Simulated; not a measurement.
Here is a crystal structure:

```
Ba Ti O
1.0
     5.65578    0.00000    0.00000
    -2.82789    4.89805    0.00000
     0.00000    0.00000    6.95610
Ba Ti O
3 3 9
Direct
  0.00000 0.00000 0.00000
  0.66667 0.33333 0.33333
  0.33333 0.66667 0.66667
  0.33333 0.66667 0.17947
  0.00000 0.00000 0.51280
  0.66667 0.33333 0.84613
  0.16947 0.33893 0.31963
  0.16947 0.83053 0.31963
  0.66107 0.83053 0.31963
  0.83613 0.67227 0.65297
  0.83613 0.16387 0.65297
  0.32773 0.16387 0.65297
  0.50280 0.00560 0.98630
  0.50280 0.49720 0.98630
  0.99440 0.49720 0.98630
```

What crystal do these data define?

Answer. The compound is BaTiO₃. Its lattice is rhombohedral (trigonal R), its space group R3m (No. 160). It has 15 atoms to the cell (3 Ba, 3 Ti, 9 O). Ba bonds to twelve O in a cuboctahedral arrangement at 2.77 to 2.90 Å. Around each Ti lie six O in a distorted octahedral arrangement at 1.88 to 2.14 Å. O is surrounded by four Ba and two Ti in a distorted octahedral arrangement (2.77 to 2.90 Å to Ba, 1.88 to 2.14 Å to Ti). The bonds build a three-dimensional framework.

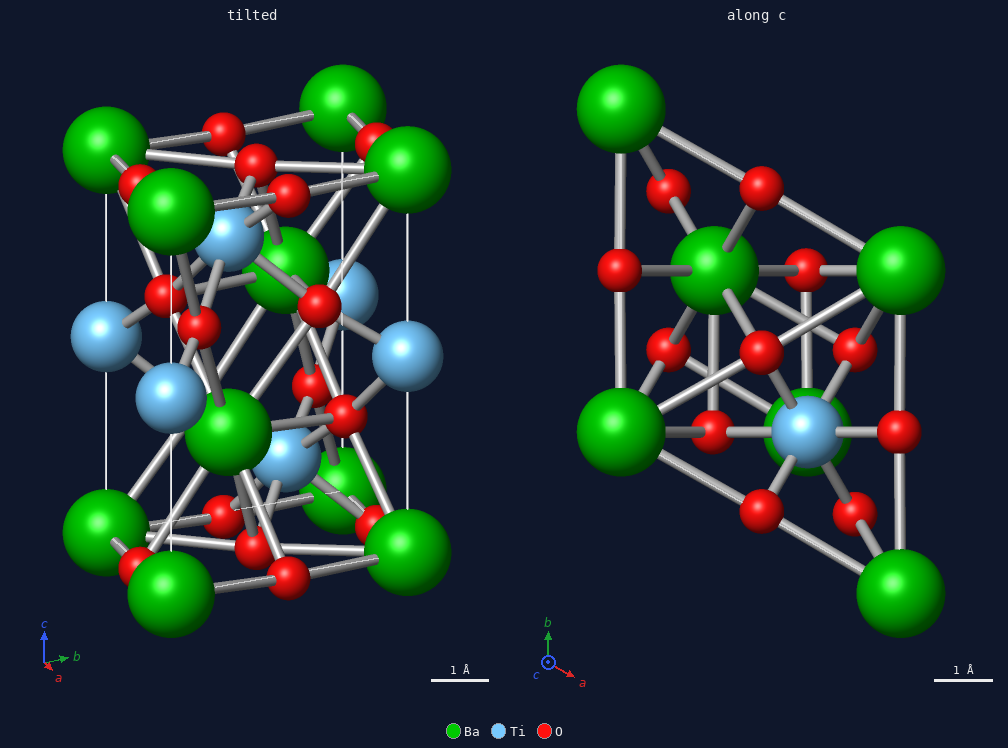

Drawn in the ball-and-stick manner and seen slightly off an axis and along the c axis. The lines enclose the conventional unit cell; boundary atoms appear with their images.

Where the cell comes from: a structure as deposited in the Crystallography Open Database, scaled to 100.1 % of the listed volume. No relaxation was applied. It was run through an electronic-structure code as a DFT input.

The run behind this (10 atoms in its input) took 1.7 min (wall time) on one thread (processor not recorded). The program was a development build.
